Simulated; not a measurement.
**Al3Os2: one candidate structure**

Aim: relax Al3Os2 from this start, structure listed in a database for this formula (I4/mmm, No. 139), and see where it ends.

Computed with an electronic-structure code (DFT PBE, scalar-relativistic, plane waves, PAW, unless a step's input says otherwise).

## 1. The structure to begin with

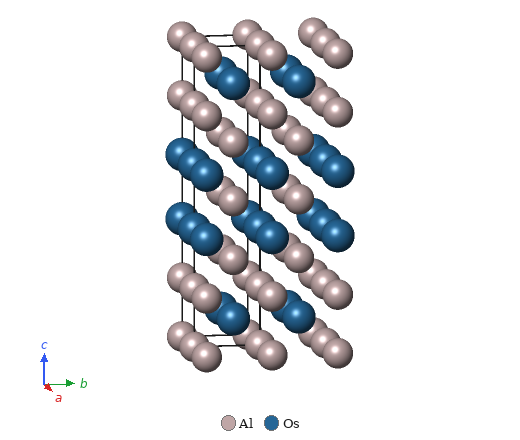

Start, viewed slightly off an axis; aluminium light grey, osmium blue. 2×2×1 cells are drawn. Atoms on the faces are drawn again on the opposite ones. The cell drawn here is the conventional one.

As a file:

```
CELL_PARAMETERS angstrom
-1.55424 1.55424 7.07045
1.55424 -1.55424 7.07045
1.55424 1.55424 -7.07045
ATOMIC_POSITIONS crystal
Al 0.00000 0.00000 0.00000
Al 0.19577 0.19577 0.00000
Al 0.80423 0.80423 0.00000
Os 0.39264 0.39264 0.00000
Os 0.60736 0.60736 0.00000
```

## 2. Quick check of gap, pressure and forces

input.yaml

```yaml
crystal:
  lattice:
    - [-1.5542375783, 1.5542375783, 7.0704473662]
    - [1.5542375783, -1.5542375783, 7.0704473662]
    - [1.5542375783, 1.5542375783, -7.0704473662]
  atoms:
    - { symbol: Al, position: [0.0, 0.0, 0.0] }
    - { symbol: Al, position: [0.19576897, 0.19576897, 0.0] }
    - { symbol: Al, position: [0.80423103, 0.80423103, 0.0] }
    - { symbol: Os, position: [0.3926429, 0.3926429, 0.0] }
    - { symbol: Os, position: [0.6073571, 0.6073571, 0.0] }
basis:
  ecutwfc: 420
kpoints:
  mp_grid: { grid: [8, 8, 8] }
hamiltonian:
  xc: pbe
scf:
  occupations: { method: gaussian, width: 0.1 }
  lower_state_search: "off"
output:
  forces: true
  stress: true
  eigenvalues: true
```

Command:

```bash
$ dft run input.yaml --threads 1 --pin off --max-ram 2560MiB --backend cpu --events-out ev --progress --plain --runs-dir out
```

What it wrote, shortened:

```text
[...]
SCF converged after 6 iterations
Free energy (F): -24383.940555 eV
[...]
E sigma→0 (E₀):  -24383.936886 eV
Entropy (-TS):   -0.007336 eV (-1.467 meV/atom)
Fermi energy:    15.689141 eV
[...]
--- Forces (eV/Å), atoms counted from 1 ---
  atom   1  Al    -0.00000000     0.00000000     0.00000000
  atom   2  Al     0.00000000     0.00000000     0.13924965
  atom   3  Al    -0.00000000     0.00000000    -0.13924965
  atom   4  Os     0.00000000    -0.00000000     0.11742532
  atom   5  Os     0.00000000     0.00000000    -0.11742532
[...]
--- Stress (GPa, compression-positive) ---
        4.653230      -0.000000       0.000000
       -0.000000       4.653230      -0.000000
       -0.000000      -0.000000       4.554893
  P = ⅓ Tr σ = 4.6205 GPa (46.205 kbar)
--- Band table (eV; the first three rows and the last of 59) ---
  k-point 0: bands = ["-69.3575", "-69.3540", "-28.8523", "-28.8295", "-28.8295", "-28.8217", "-28.8217", "-28.7576", "4.6703", "7.5684", "8.0993", "11.7028", "11.9701", "12.2500", "14.2739", "14.3524", "14.3524", "14.9098", "14.9098", "15.7469", "15.9353", "19.0845", "20.8212", [...]
[...]
```

Wall time 4.8 s (1 thread of Arm Neoverse V1, shared host); peak memory 0.36 GiB.

Read-out: pressure 4.6 GPa, largest force 0.14 eV/Å, gap on this mesh none (metal). Stress or forces are large, so a loose relaxation on a coarse mesh comes first.

## 3. Coarse relaxation

input.yaml, as its differences from that of step 2:

```diff
@@ -24 +24,6 @@
   eigenvalues: true
+relax:
+  adjacent_minimum: "off"
+  f_tol: 0.04
+  max_steps: 70
+  cell: { stress_tol: 0.4 }
```

Command:

```bash
$ dft run input.yaml --threads 1 --pin off --max-ram 2560MiB --backend cpu --events-out ev --progress --plain --runs-dir out
```

What it wrote:

```text
Warning: RAYON_NUM_THREADS=1 ignored (pool sized by the plan → 1); use --threads N
basis.fft_grid_basis auto: the FFT boxes are laid along the combinations [[1, 0, 1], [0, 1, 1], [0, 0, 1]] of the cell's own vectors, 3.108, 3.108 and 7.404 Å long. The dense box has 24×24×50 points. Along the cell's own vectors, as sized, it would have 50×50×50, 4.34 times as many. Of the 16 symmetry operations that the crystal satisfies within crystal.symmetry.tolerance (time reversal apart; of a slab, those that keep its plane) the dense box along the cell's own vectors carries 16, and the one as laid loses 12 of those. basis.fft_grid_basis: typed keeps the cell's own vectors: state it where this run's energies or levels are differenced outside the engine with another run's, or held beside a run that keeps those vectors.
Engine: dft, aarch64-unknown-linux-gnu
Pseudopotentials: kind: paw
Pseudopotential: Al, paw, valence charge 3, recommended cutoff 420 eV (normal), Al.paw
Pseudopotential: Os, paw, valence charge 16, recommended cutoff 420 eV (normal), Os.paw
Functional definition: PBE
  parameter kappa = 0.804
  parameter beta = 0.06672455060314922
  exchange = pbe_x(kappa = kappa, mu = beta*pi^2/3)
  correlation = pbe_c(beta = beta)
Crystal: 5 atoms, lattice volume = 68.319 Å³
Basis set: ecut = 420 eV, 1363 PW (Γ), FFT grids on a1+a3, a2+a3, a3, exchange–correlation on 48×48×100 points (8 copies of the dense FFT grid, shifted against one another)
Bands: 26, of which v1, the nominal top of the filled ones, is band 21 counted from 1 (20 counted from 0)
Symmetry: 16 space group operations
Space group: I4/mmm (ITA 139), of the structure as read, at distance tolerance 4.1e-5 Å
k-points: 59 of 512
Non-local potential: Al, projectors of the file, l = 0: 2, l = 1: 2, l = 2: 1
Non-local potential: Os, projectors of the file, l = 0: 3, l = 1: 2, l = 2: 2, l = 3: 1
PAW form: soft (Blöchl's): semilocal exchange-correlation on the pseudo side does not see the compensation charge
PAW one-centre angular grid: Al, 110 points (default); XC on 64 Gauss nodes
PAW one-centre angular grid: Os, 590 points (default); XC on 64 Gauss nodes
Initial density: superposition of atomic densities (neutral atoms: chi_scale 0, normalization atom), corrected by the library's trained network
Initial wavefunctions: pseudopotential atomic-orbital guess
Functional: x = pbe(κ = 0.804, μ = 0.2195149727645171), c = pbe(β = 0.06672455060314922)
SCF iter   1: F=—  HF=-24383.947840 eV  |F-HF|=—  |Δ(HF+E_count)|=         —  Δρ=5.60e-3  dr2=3.62e-2  ethr=1.77e-3  ⟨swp⟩=6.6  Hψ=7220  notcnv=0
preconditioner: auto → Kerker (q_TF=auto, 2.506 Å⁻¹)  [metal: Δε(μ)=0.056 eV  Ē_g=7.017 eV  σ=0.100 eV  W_gap=0.31  n_scr=20 (ndim 8)  ℏωp=22.5 eV  f_vac=0.000  D(μ)=1.15/eV (n_scr^D=2)]
SCF iter   2: F=—  HF=-24383.942851 eV  |F-HF|=—  |Δ(HF+E_count)|=   4.99e-3  Δρ=2.97e-3  dr2=1.15e-2  ethr=8.82e-5  ⟨swp⟩=1.0  Hψ=2006  notcnv=0
SCF iter   3: F=—  HF=-24383.940683 eV  |F-HF|=—  |Δ(HF+E_count)|=   2.17e-3  Δρ=4.58e-4  dr2=2.74e-4  ethr=2.79e-5  ⟨swp⟩=2.0  Hψ=2025  notcnv=0
SCF iter   4: F=—  HF=-24383.940622 eV  |F-HF|=—  |Δ(HF+E_count)|=   6.09e-5  Δρ=9.82e-5  dr2=9.09e-6  ethr=6.69e-7  ⟨swp⟩=2.1  Hψ=2027  notcnv=0
SCF iter   5: F=—  HF=-24383.940555 eV  |F-HF|=—  |Δ(HF+E_count)|=   6.71e-5  Δρ=1.87e-5  dr2=3.17e-7  ethr=2.22e-8  ⟨swp⟩=2.0  Hψ=2096  notcnv=0
SCF iter   6: F=-24383.940555 eV  HF=-24383.940555 eV  |F-HF|=1.45e-8  |Δ(HF+E_count)|=   7.94e-8  Δρ=3.38e-6  dr2=1.83e-8  ethr=2.44e-10  ⟨swp⟩=8.1  Hψ=6483  notcnv=0
SCF 1 converged in 6 iterations: F = -24383.940555 eV  dr2 = 1.83e-8
relax step   1: F+E_penalty+E_count = -24383.94055471 eV  Δ(F+E_penalty+E_count) = +0.000e0 eV  max|allowed force component| = 1.392e-1 eV/Å  Δτ_max = 0.0000 Å  P = +4.620 GPa  Ω = 68.319 Å³  (6 SCF iters, dr2 threshold 1.00e-7 eV, accepted)
Crystal: 5 atoms, lattice volume = 70.378 Å³
Basis set: ecut = 420 eV, 1411 PW (Γ), FFT grids on a1+a3, a2+a3, a3, exchange–correlation on 48×48×100 points (8 copies of the dense FFT grid, shifted against one another)
Initial density: handed on by an earlier stage of this run
Initial wavefunctions: those handed on with the density
iter 1 solved again at ethr=6.07e-6 eV; its pass at ethr=3.10e-3 eV (dr2=2.49e-3 eV) is discarded
SCF iter   1: F=—  HF=-24383.957943 eV  |F-HF|=—  |Δ(HF+E_count)|=         —  Δρ=1.54e-3  dr2=2.75e-3  ethr=6.07e-6  ⟨swp⟩=1.0  Hψ=7678  notcnv=0
preconditioner: auto → Kerker (q_TF=auto, 2.493 Å⁻¹)  [metal: Δε(μ)=0.082 eV  Ē_g=6.802 eV  σ=0.100 eV  W_gap=0.43  n_scr=20 (ndim 8)  ℏωp=22.1 eV  f_vac=0.000  D(μ)=1.52/eV (n_scr^D=4)]
SCF iter   2: F=—  HF=-24383.957220 eV  |F-HF|=—  |Δ(HF+E_count)|=   7.23e-4  Δρ=8.89e-4  dr2=8.89e-4  ethr=6.07e-6  ⟨swp⟩=1.0  Hψ=1534  notcnv=0
SCF iter   3: F=—  HF=-24383.956949 eV  |F-HF|=—  |Δ(HF+E_count)|=   2.71e-4  Δρ=1.66e-4  dr2=2.82e-5  ethr=2.17e-6  ⟨swp⟩=2.1  Hψ=2041  notcnv=0
SCF iter   4: F=—  HF=-24383.956877 eV  |F-HF|=—  |Δ(HF+E_count)|=   7.18e-5  Δρ=3.02e-5  dr2=7.01e-7  ethr=6.87e-8  ⟨swp⟩=2.1  Hψ=2161  notcnv=0
iter 5 did not close the SCF: its close was put off for the readings that it lacked (scf_convergence_deferred on its scf_iter line)
SCF iter   5: F=-24383.956877 eV  HF=-24383.956877 eV  |F-HF|=2.13e-8  |Δ(HF+E_count)|=   2.82e-7  Δρ=6.05e-6  dr2=3.01e-8  ethr=1.71e-9  ⟨swp⟩=2.1  Hψ=2234  notcnv=0
SCF iter   6: F=-24383.956877 eV  HF=-24383.956877 eV  |F-HF|=9.20e-10  |Δ(HF+E_count)|=   8.19e-9  Δρ=1.32e-6  dr2=1.57e-9  ethr=7.35e-11  ⟨swp⟩=1.7  Hψ=4251  notcnv=0
SCF 2 converged in 6 iterations: F = -24383.956877 eV  dr2 = 1.57e-9
relax step   2: F+E_penalty+E_count = -24383.95687695 eV  Δ(F+E_penalty+E_count) = -1.632e-2 eV  max|allowed force component| = 5.473e-2 eV/Å  Δτ_max = 0.0022 Å  P = -1.751 GPa  Ω = 70.378 Å³  energy of the carried Pulay correction = -9.511e-4 eV  (6 SCF iters, dr2 threshold 5.00e-7 eV, accepted)
Crystal: 5 atoms, lattice volume = 69.782 Å³
Basis set: ecut = 420 eV, 1395 PW (Γ), FFT grids on a1+a3, a2+a3, a3, exchange–correlation on 48×48×100 points (8 copies of the dense FFT grid, shifted against one another)
iter 1 solved again at ethr=6.61e-7 eV; its pass at ethr=3.10e-3 eV (dr2=2.71e-4 eV) is discarded
SCF iter   1: F=—  HF=-24383.960977 eV  |F-HF|=—  |Δ(HF+E_count)|=         —  Δρ=6.67e-4  dr2=2.96e-4  ethr=6.61e-7  ⟨swp⟩=2.1  Hψ=7594  notcnv=0
preconditioner: auto → Kerker (q_TF=auto, 2.497 Å⁻¹)  [metal: Δε(μ)=0.075 eV  Ē_g=6.861 eV  σ=0.100 eV  W_gap=0.40  n_scr=20 (ndim 8)  ℏωp=22.2 eV  f_vac=0.000  D(μ)=1.60/eV (n_scr^D=4)]
SCF iter   2: F=—  HF=-24383.960852 eV  |F-HF|=—  |Δ(HF+E_count)|=   1.25e-4  Δρ=3.71e-4  dr2=1.26e-4  ethr=6.61e-7  ⟨swp⟩=1.0  Hψ=1534  notcnv=0
SCF iter   3: F=—  HF=-24383.960822 eV  |F-HF|=—  |Δ(HF+E_count)|=   3.02e-5  Δρ=5.53e-5  dr2=9.95e-6  ethr=3.07e-7  ⟨swp⟩=2.1  Hψ=1937  notcnv=0
iter 4 did not close the SCF: its close was put off for the readings that it lacked (scf_convergence_deferred on its scf_iter line)
SCF iter   4: F=-24383.960820 eV  HF=-24383.960820 eV  |F-HF|=1.86e-7  |Δ(HF+E_count)|=   2.12e-6  Δρ=1.47e-5  dr2=2.35e-7  ethr=2.43e-8  ⟨swp⟩=2.2  Hψ=1911  notcnv=0
iter 5 did not close the SCF: its close was put off for the readings that it lacked (scf_convergence_deferred on its scf_iter line)
SCF iter   5: F=-24383.960820 eV  HF=-24383.960820 eV  |F-HF|=3.71e-9  |Δ(HF+E_count)|=   5.10e-8  Δρ=3.20e-6  dr2=6.97e-9  ethr=5.73e-10  ⟨swp⟩=2.2  Hψ=2054  notcnv=0
SCF iter   6: F=-24383.960820 eV  HF=-24383.960820 eV  |F-HF|=1.16e-10  |Δ(HF+E_count)|=   2.07e-9  Δρ=5.43e-7  dr2=2.05e-10  ethr=1.70e-11  ⟨swp⟩=1.1  Hψ=3969  notcnv=0
SCF 3 converged in 6 iterations: F = -24383.960820 eV  dr2 = 2.05e-10
relax step   3: F+E_penalty+E_count = -24383.96082003 eV  Δ(F+E_penalty+E_count) = -3.943e-3 eV  max|allowed force component| = 3.448e-3 eV/Å  Δτ_max = 0.0050 Å  P = -0.063 GPa  Ω = 69.782 Å³  energy of the carried Pulay correction = -6.789e-4 eV  (6 SCF iters, dr2 threshold 5.00e-7 eV, accepted)
Initial wavefunctions: pseudopotential atomic-orbital guess (no wavefunctions were taken with the density)
iter 1 solved again at ethr=3.18e-8 eV; its pass at ethr=3.10e-3 eV (dr2=1.30e-5 eV) is discarded
SCF iter   1: F=—  HF=-24383.961557 eV  |F-HF|=—  |Δ(HF+E_count)|=         —  Δρ=1.42e-4  dr2=4.27e-7  ethr=3.18e-8  ⟨swp⟩=3.0  Hψ=11049  notcnv=0
preconditioner: auto → Kerker (q_TF=auto, 2.497 Å⁻¹)  [metal: Δε(μ)=0.074 eV  Ē_g=6.860 eV  σ=0.100 eV  W_gap=0.40  n_scr=20 (ndim 8)  ℏωp=22.2 eV  f_vac=0.000  D(μ)=1.59/eV (n_scr^D=4)]
SCF iter   2: F=—  HF=-24383.961514 eV  |F-HF|=—  |Δ(HF+E_count)|=   4.28e-5  Δρ=7.20e-5  dr2=1.10e-7  ethr=1.04e-9  ⟨swp⟩=2.0  Hψ=2160  notcnv=0
iter 3 did not close the SCF: its close was put off for the readings that it lacked (scf_convergence_deferred on its scf_iter line)
SCF iter   3: F=-24383.961520 eV  HF=-24383.961520 eV  |F-HF|=4.84e-10  |Δ(HF+E_count)|=   5.90e-6  Δρ=1.15e-6  dr2=2.83e-10  ethr=2.68e-10  ⟨swp⟩=2.0  Hψ=2546  notcnv=0
iter 4 did not close the SCF: its close was put off for the readings that it lacked (scf_convergence_deferred on its scf_iter line)
SCF iter   4: F=-24383.961520 eV  HF=-24383.961520 eV  |F-HF|=3.64e-12  |Δ(HF+E_count)|=  5.42e-10  Δρ=3.68e-7  dr2=5.44e-11  ethr=1.00e-12  ⟨swp⟩=2.3  Hψ=2405  notcnv=0
iter 5 did not close the SCF: its close was put off for the readings that it lacked (scf_convergence_deferred on its scf_iter line)
SCF iter   5: F=-24383.961520 eV  HF=-24383.961520 eV  |F-HF|=0.00e0  |Δ(HF+E_count)|=  1.82e-11  Δρ=6.70e-8  dr2=5.07e-12  ethr=1.00e-12  ⟨swp⟩=1.0  Hψ=1534  notcnv=0
iter 6 did not close the SCF: its close was put off for the readings that it lacked (scf_convergence_deferred on its scf_iter line)
SCF iter   6: F=-24383.961520 eV  HF=-24383.961520 eV  |F-HF|=1.09e-11  |Δ(HF+E_count)|=    0.00e0  Δρ=1.38e-8  dr2=4.43e-13  ethr=1.00e-12  ⟨swp⟩=1.0  Hψ=1534  notcnv=0
SCF iter   7: F=-24383.961520 eV  HF=-24383.961520 eV  |F-HF|=3.64e-12  |Δ(HF+E_count)|=    0.00e0  Δρ=2.78e-9  dr2=7.96e-15  ethr=1.00e-12  ⟨swp⟩=1.0  Hψ=3304  notcnv=0
SCF 4 converged in 7 iterations: F = -24383.961520 eV  dr2 = 7.96e-15
relax step   4: F+E_penalty+E_count = -24383.96151975 eV  Δ(F+E_penalty+E_count) = -6.997e-4 eV  max|allowed force component| = 3.447e-3 eV/Å  Δτ_max = 0.0000 Å  P = -0.055 GPa  Ω = 69.782 Å³  stress off target by 9.02e-2 GPa  SCF on the basis re-selected at this cell (its energy is not comparable with the rows above)  (7 SCF iters)
basis re-selected at this cell: Δ(F+E_penalty+E_count) = -6.997e-4 eV, ΔP = +0.008 GPa vs the last step (what re-selecting the basis moved, of the pressure what is left beyond the Pulay correction that the steps carried, after the strain that the cell walked since its last selection, with what the two solves' SCF thresholds leave and, on support functions, any second-order correction that the steps lacked; it is no measure of the basis error at this ecutwfc). This SCF's stress stands 9.02e-2 GPa from its target on what of the cell is left free (relax.cell.stress_tol is 4.00e-1 GPa) and its largest allowed force component is 3.45e-3 eV/Å (relax.f_tol is 4.00e-2 eV/Å): within both
SCF converged after 7 iterations
Free energy (F): -24383.961520 eV
Harris-Foulkes:  -24383.961520 eV  (|F-HF|=3.64e-12)
Internal energy: -24383.953575 eV  (E = F + TS)
E sigma→0 (E₀):  -24383.957547 eV
Entropy (-TS):   -0.007945 eV (-1.589 meV/atom)
Fermi energy:    15.294070 eV
--- Per-component energies (eV) ---
  E_band       = -331.289109
  E_kinetic    = 1206.669594
  E_local      = -3034.107589  (includes V_loc(G=0)·N_el)
  E_nonlocal   = 26.023350
  E_hartree    = 1281.572838
  E_xc         = -657.319120
  E_vxc        = -661.086652  (∫ρ·V_xc dr)
  E_paw        = -19427.035830  (= ΣΔE_a)
  E_vpaw       = -431.933350  (= ΣTr[D̂ρ^β])
  E_aug_tail   = -0.000137  (compensation charges beyond the density's cutoff)
  E_ewald      = -3779.756681
  E_smearing   = -0.007945  (= −TS)
  E_closure    = 0.000000  (closes the sum)
  Σ components = -24383.961520   (vs F -24383.961520, Δ=0.00e0)
--- Forces (eV/Å), atoms counted from 1 ---
  atom   1  Al     0.00000000    -0.00000000     0.00000000
  atom   2  Al     0.00000000    -0.00000000     0.00328372
  atom   3  Al     0.00000000    -0.00000000    -0.00328372
  atom   4  Os    -0.00000000     0.00000000    -0.00344735
  atom   5  Os     0.00000000    -0.00000000     0.00344735
  max |Σ_I F_I| component: 4.88e-18 eV/Å
--- Stress (GPa, compression-positive) ---
       -0.090242       0.000000      -0.000000
        0.000000      -0.090242       0.000000
        0.000000       0.000000       0.015653
  P = ⅓ Tr σ = -0.0549 GPa (-0.549 kbar)
--- Band table (eV; the first three rows and the last of 59) ---
  k-point 0: bands = ["-69.7593", "-69.7562", "-29.2407", "-29.2256", "-29.2256", "-29.2182", "-29.2182", "-29.1512", "4.4245", "7.3003", "7.7972", "11.4183", "11.6931", "11.9714", "13.9150", "13.9853", "13.9853", "14.5361", "14.5361", "15.3443", "15.5286", "18.6422", "20.2851", "20.5931", "20.5931", "20.7832"]
  k-point 1: bands = ["-69.7581", "-69.7549", "-29.2443", "-29.2432", "-29.2365", "-29.2363", "-29.2356", "-29.1478", "4.9721", "7.9106", "8.0840", "11.6371", "11.8857", "12.0859", "13.4970", "13.7663", "14.0939", "14.1057", "14.1110", "14.5094", "14.8207", "19.3014", "19.3038", "20.0097", "20.0324", "20.3348"]
  k-point 2: bands = ["-69.7550", "-69.7518", "-29.2879", "-29.2855", "-29.2791", "-29.2775", "-29.2262", "-29.1395", "6.4896", "8.8505", "9.4202", "11.7276", "11.9100", "12.0772", "12.8276", "12.9655", "13.1752", "13.4278", "13.9909", "14.1770", "14.6840", "18.2754", "18.9238", "19.2610", "19.4915", "21.2411"]
  k-point 58: bands = ["-69.7593", "-69.7562", "-29.2391", "-29.2256", "-29.2256", "-29.2181", "-29.2181", "-29.1527", "5.0854", "5.4857", "9.6480", "11.0495", "11.5794", "12.1102", "13.3535", "13.6843", "13.6843", "15.0488", "15.0488", "15.3705", "15.5007", "18.0140", "19.1374", "19.1374", "20.8116", "22.6094"]
--- Relaxed structure (3 steps of the walk, 3 accepted, 1 SCFs on fresh bases) ---
  F+E_penalty+E_count = -24383.96151975 eV   max|allowed force component| = 3.447e-3 eV/Å   (the final SCF, on the basis selected at the relaxed cell)
  cell:  # Å, volume = 69.7822 Å³
    - [-1.5657699896173245, 1.5657699896173245, 7.1158796827468125]
    - [1.5657699896173245, -1.5657699896173245, 7.1158796827468125]
    - [1.5657699896173245, 1.5657699896173245, -7.1158796827468125]
  atoms:
    - { symbol: Al, position: [6.133711864788107e-21, 6.133711864788112e-21, 4.1627618565255415e-36] }
    - { symbol: Al, position: [0.195871313335142, 0.195871313335142, -6.384432099192878e-36] }
    - { symbol: Al, position: [0.804128686664858, 0.804128686664858, -8.004683438315442e-36] }
    - { symbol: Os, position: [0.392852308687912, 0.392852308687912, 5.334885803842415e-36] }
    - { symbol: Os, position: [0.607147691312088, 0.607147691312088, 5.9302287046787675e-36] }
```

Wall time 23 s (1 thread of Arm Neoverse V1, shared host); peak memory 0.38 GiB.

The steps of the relaxation:

| step | energy from step 1 (eV/cell) | largest force component (eV/Å) | pressure (GPa) | volume (Å³) |
| --- | --- | --- | --- | --- |
| 1 | 0.0000 | 0.1393 | 4.62 | 68.32 |
| 2 | -0.0163 | 0.0547 | -1.75 | 70.38 |
| 3 | -0.0203 | 0.0034 | -0.06 | 69.78 |
| 4 | -0.0210 | 0.0034 | -0.05 | 69.78 |

Step 1 is the start. Step 4 repeats the geometry before it on a plane-wave basis chosen anew for that cell, so its energy need not be comparable with the rows above.

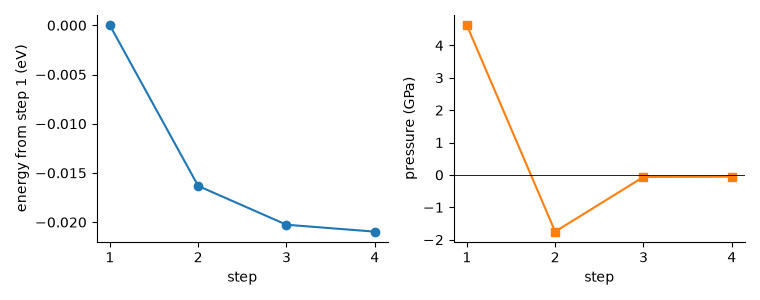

Energy and pressure along the relaxation.

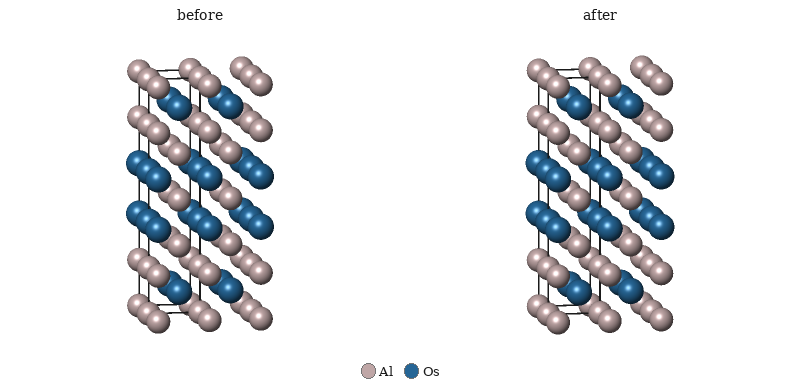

Before and after, at one scale. The change is too small to see at this scale.

Lengths and angles in the start's conventional setting:

|  | before | after | change |
| --- | --- | --- | --- |
| a (Å) | 3.108 | 3.132 | +0.7 % |
| b (Å) | 3.108 | 3.132 | +0.7 % |
| c (Å) | 14.141 | 14.232 | +0.6 % |
| volume (Å³/atom) | 13.66 | 13.96 | +2.1 % |
| shortest distance (Å) | 2.529 | 2.549 | +0.8 % |
| space group (0.01 Å) | I4/mmm | I4/mmm | same |

Forces and stress were held to the start's 16 operations: a distortion of lower symmetry was not tested.

(Part 1 of 2 ends here.)
